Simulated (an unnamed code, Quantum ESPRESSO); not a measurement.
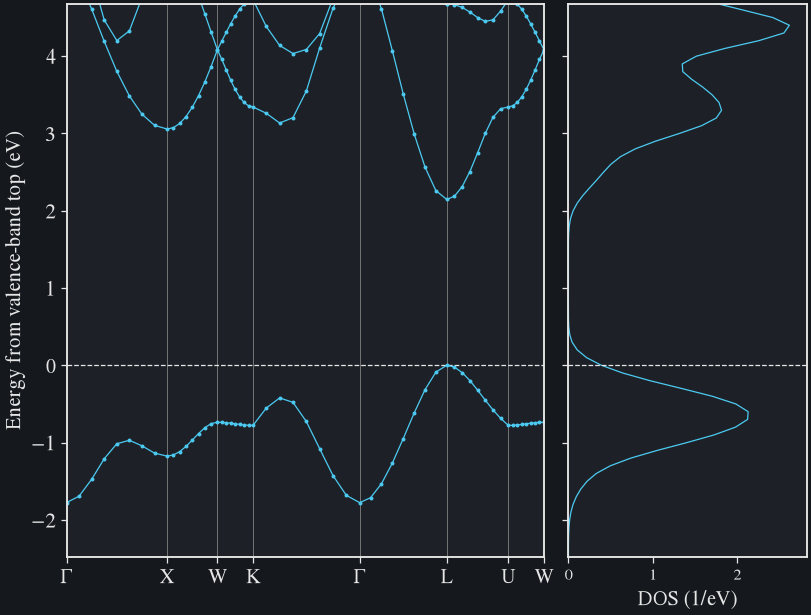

Band structure and density of states. Energies are counted from the top of the valence band. The path runs straight from each named point to the next. The DOS curve is built from the levels of the k mesh with Gaussians 0.55 eV wide, which also blur the band edges; ripples of that width can come from the mesh.

Question: Which system does the plot belong to?
A. NiAs-type TiAs, space group P6_3/mmc, 4 atoms in the cell (a = 3.680 Å, c = 6.024 Å (hexagonal axes)); PBEsol
B. Ti₂C, space group R-3m, 3 atoms in the primitive cell (a = 3.081 Å, c = 14.441 Å (hexagonal axes)); PBEsol
C. rocksalt CsH, space group Fm-3m (No. 225), 2 atoms in the primitive cell (cubic a = 6.376 Å); PBEsol

Answer: C. A semiconductor. The gap along this path is 2.15 eV and direct: both edges lie at L. The top valence level at L is a single band, not degenerate (spin aside). The direct gaps are 4.23 eV at X, 4.12 eV at U and 4.12 eV at K. A face-centred cubic lattice: the path Γ–X–W–K–Γ–L–U–W runs through the special points of its Brillouin zone.

Method: PBEsol, all-electron LAPW, inner shells corrected to Dirac's equation, no spin polarisation, no spin-orbit coupling, 7×7×7 k mesh, Fermi-Dirac smearing of 0.05 eV (unnamed code).

Spin-orbit coupling is left out, which matters for Cs. LDA, GGA and most meta-GGA functionals understate gaps.

Wall time of the runs: PBEsol band structure in the unnamed code (2 runs, 2 to 3 atoms), 4 to 22 s each on 1 to 2 threads of Arm Neoverse V1. The times give a sense of scale. The hosts were shared, so the times are rough. The unnamed code was a development build.
